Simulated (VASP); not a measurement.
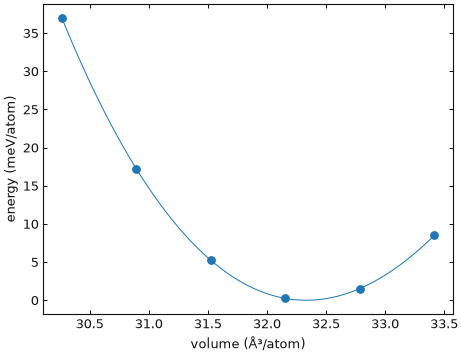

Plotted: energy against volume for ThSb, space group Fm-3m (No. 225).

Starting cell:
```yaml
crystal:
  lattice:
    - [0.00000, 3.15900, 3.15900]
    - [3.15900, 0.00000, 3.15900]
    - [3.15900, 3.15900, 0.00000]
  atoms:
    - { symbol: Th, position: [0.00000, 0.00000, 0.00000] }
    - { symbol: Sb, position: [0.50000, 0.50000, 0.50000] }
```

Computed with VASP 6.6.1: plane-wave DFT, no spin polarisation; energies at scaled volumes of the given cell, shape and fractions fixed, counted from the fit's minimum, third-order Birch-Murnaghan fit. Level: PBE.

- k mesh: 7×7×7
- occupations: Fermi–Dirac
- smearing width: 0.05 eV
- potentials: VASP PAW PBE potentials, recommended
- wave cutoff: 520 eV

This calculation gives: equilibrium volume 32.33 Å³/atom and bulk modulus 79.5 GPa.

Now Sb is replaced by N on all its sites, which gives ThN in the same structure. The second calculation uses k mesh 9×9×9. How do these quantities change?

The equilibrium volume falls from 32.33 to 17.32 Å³/atom (−46 %) and the bulk modulus rises from 79.5 to 178.8 GPa (+125 %).

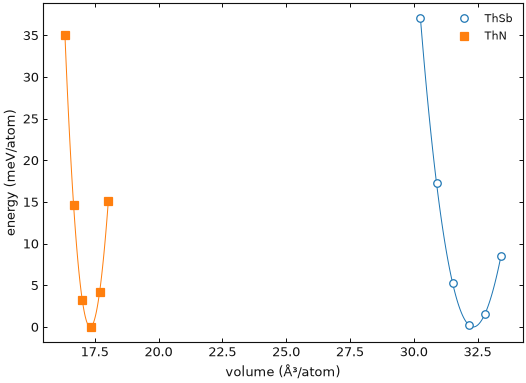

The two results together.

For both, limits of the calculation: spin-orbit coupling left out, heavy elements.

V0 and the bulk modulus come from third-order Birch–Murnaghan fits.

Wall times with 2 atoms in the input: PBE single point (2 runs), 18 to 26 s each; PBE equation of state (11 runs), 19 s to 2.9 min each. They ran on one MPI rank of Intel Xeon Platinum 8488C (Sapphire Rapids) or Intel Xeon Platinum 8559C (Emerald Rapids). Launch command: `mpirun -np 1 vasp_std > vasp.out`. Each time covers all that its run computed. The hosts were shared with other jobs.
